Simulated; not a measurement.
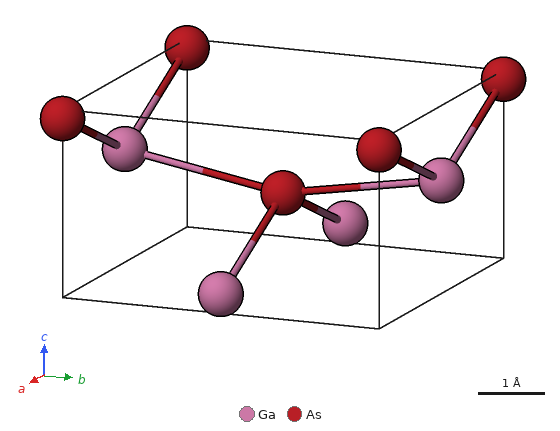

This is a symmetric starting cell of GaAs. Style: ball-and-stick. Shown: the conventional cell (2 times the calculation's cell), slightly off an axis. Lengths and directions refer to the drawn axes.

Level of theory: DFT r2SCAN, scalar-relativistic, plane waves, PAW. Settings: plane-wave cutoff 500 eV; k-point mesh 16 × 16 × 16; occupations gaussian; smearing width 0.1 eV; no spin polarisation.

Change: The cell is strained by +4.9 % along a, −0.6 % along c, −6.8 % along b (volume −2.8 %) and atoms are displaced by 0.10 Å relative to the cell: As 0.10 Å along −c, Ga 0.10 Å along +c. No relaxation follows. The starting cell wasn't computed here and needn't be at equilibrium, so the pressure needn't be due to the change alone.

**Predict the response.**

The pressure is 0.3 GPa (not all of it need come from the change, since the unchanged cell can be under pressure at this level too). The principal stresses (compression positive) are 6.3 GPa along b, −0.8 GPa along c, −4.5 GPa along a. The largest forces, 0.27 eV/Å, act on Ga and As; on the Ga atom it points along +c. The forces point along the displacements, not back (cosine 1.00). Some distances before and after: As–Ga 2.669 → 2.534 Å, As–Ga 2.688 → 2.731 Å. The space group stays Imm2 (No. 44).

Drawn alike, the variant:

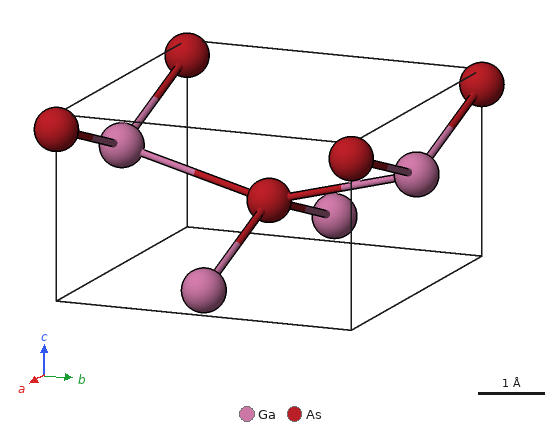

The r2SCAN single point behind this (2 atoms in its input) took 3.5 min of wall time on one thread (processor not recorded). The command was `dft run input.yaml --threads 1 --pin off --max-ram 2560MiB --backend cpu --events-out ev --progress --plain --runs-dir out`. The program was a development build.
